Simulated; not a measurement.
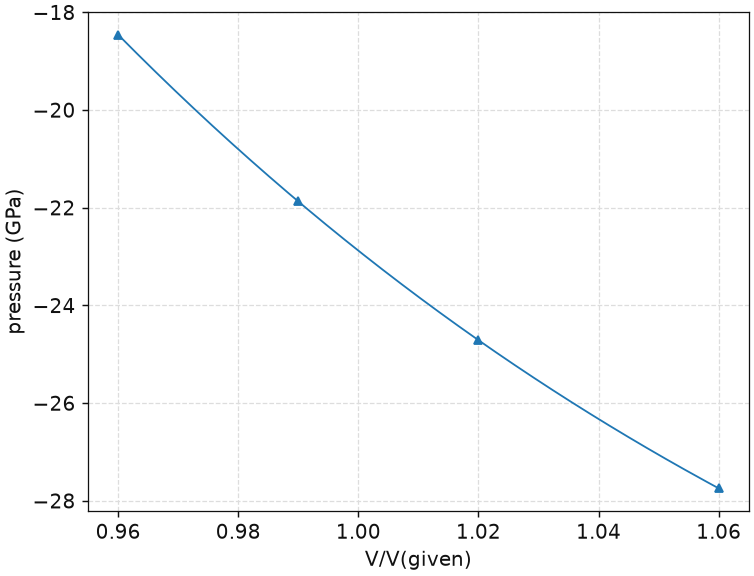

The figure shows the pressure against V/V(given) for Nb₃Si, space group Pm-3m (No. 221).

Starting cell:
```yaml
crystal:
  lattice:
    - [4.22000, 0.00000, 0.00000]
    - [0.00000, 4.22000, 0.00000]
    - [0.00000, 0.00000, 4.22000]
  atoms:
    - { symbol: Nb, position: [0.00000, 0.50000, 0.50000] }
    - { symbol: Nb, position: [0.50000, 0.00000, 0.50000] }
    - { symbol: Nb, position: [0.50000, 0.50000, 0.00000] }
    - { symbol: Si, position: [0.00000, 0.00000, 0.00000] }
```

Method: periodic Kohn-Sham DFT of a crystal at fixed atoms, scaled to the stated factor times the given cell; pressure positive in compression. Level: LDA.

```
       setting             value
        method  all-electron PAW
    relativity            scalar
        k mesh             8×8×8
   occupations       Fermi–Dirac
smearing width           0.05 eV
       nucleus          Gaussian
```

V(given) is 18.79 Å³/atom.

Q: Read off the course of the pressure.

A: It falls from −18.457 GPa at V/V(given) 0.96 to −27.743 GPa at 1.06.

Caveats: field gradient without spin-orbit coupling on heavy atoms; no gap: field gradients move with the k mesh; the volumes run don't bracket the minimum of the energy, so any equilibrium value is extrapolated.

Run times: 4 timed runs behind this (inputs of 4 atoms) needed 12 s of wall time each, on one thread of Arm Neoverse V2. Launch command: `dft run input.yaml --threads 1 --pin off --max-ram 4096MiB --backend cpu --events-out ev --progress --plain --runs-dir out`. The hosts were shared, and the program was a development build.
